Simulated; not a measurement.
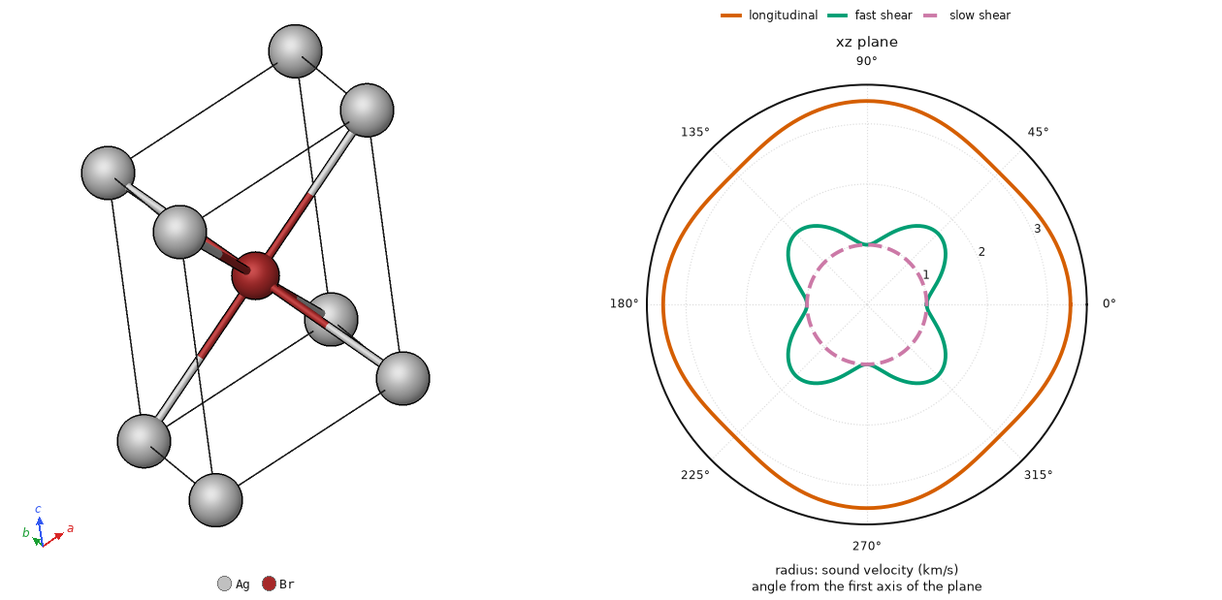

The picture above shows the sound velocities against the direction of travel in the xz plane, from the elastic constants and the density for AgBr, space group Fm-3m (No. 225). The cell is drawn beside the plot.

The given structure:
```xyz
2
Lattice="0.0000 2.8702 2.8702 2.8702 0.0000 2.8702 2.8702 2.8702 0.0000" Properties=species:S:1:pos:R:3 pbc="T T T"
Ag    0.0000    0.0000    0.0000
Br    2.8702    2.8702    2.8702
```

How it was computed, with an electronic-structure code: plane-wave DFT, no spin polarisation; elastic constants in Voigt order on the axes of the given cell. Level: PBE.

- k mesh: 7×7×7
- occupations: fixed
- potentials: built-in PAW
- wave cutoff: 420 eV
- density cutoff: 1680 eV
- program settings: xc grid level 2, xc grid task forces

Question: How fast does sound travel along the Cartesian axes?

Answer: Along x the longitudinal wave runs at 3.38 km/s and the transverse ones at 0.99 and 0.99 km/s, the same along y and z; along x + y they run at 3.10, 1.67 and 0.99 km/s (density 6.59 g/cm³).

Timing: the PBE elastic-constant run behind this (2 atoms in its input) took 9.6 s of wall time on 2 threads of Arm Neoverse N1, with a peak memory of 0.42 GiB. The host was shared, so the time is rough. The program was a development build.
